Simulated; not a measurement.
```
Ni Cl
1.0
     6.08072    0.00000    0.00000
     0.00000   -3.54353    0.00000
    -2.00788    0.00000  -11.56371
Ni Cl
4 8
Direct
  0.00000 0.00000 0.00000
  0.50000 0.50000 0.00000
  0.00000 0.50000 0.50000
  0.50000 0.00000 0.50000
  0.37500 0.50000 0.62500
  0.87500 0.00000 0.62500
  0.37500 0.00000 0.12500
  0.87500 0.50000 0.12500
  0.12500 0.50000 0.87500
  0.62500 0.00000 0.87500
  0.12500 0.00000 0.37500
  0.62500 0.50000 0.37500
```

Space group C2/m; not relaxed (largest force 0.9 eV/Å); computed pressure about −2 GPa in this cell; Hubbard U of 6.2 eV on Ni d only; spin-polarised.

These are results of DFT, PBE+U, PAW, plane waves, scalar-relativistic, not measurements.

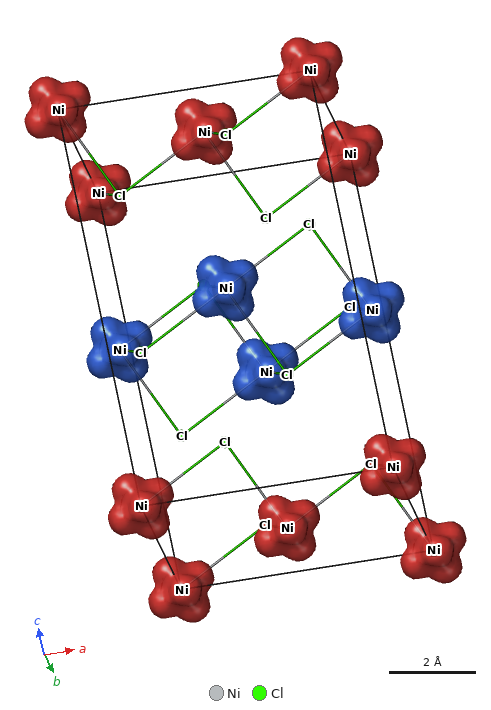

NiCl₂. Isosurfaces of the spin density (up minus down) at +0.2 (red) and −0.2 e/Å³ (blue), seen at an oblique angle. Sticks mark near contacts.

In a PAW calculation such maps are meaningful between the atoms, not at the nuclei.

**Which atoms carry the moments, and with what signs?**

The largest spin moments sit on Ni: +1.7 μB (×2) and −1.7 μB (×2) in one cell of 12 atoms, with smaller moments on other sites: Cl (±0.11 μB): antiferromagnetic in this solution, which needn't be the ground state, with nearest magnetic neighbours parallel and the sign changing further off. The cell of the calculation (6 atoms) carries 0.0 μB of net spin moment.

The run behind this (6 atoms in its input) needed 15 s of wall time on 2 threads of Arm Neoverse V1, with a peak memory of 0.67 GiB. Command: `dft run input.yaml --threads 2 --pin off --max-ram 5120MiB --backend cpu --events-out ev --progress --plain --runs-dir out`. The host was shared, so the time is rough. The program was a development build.
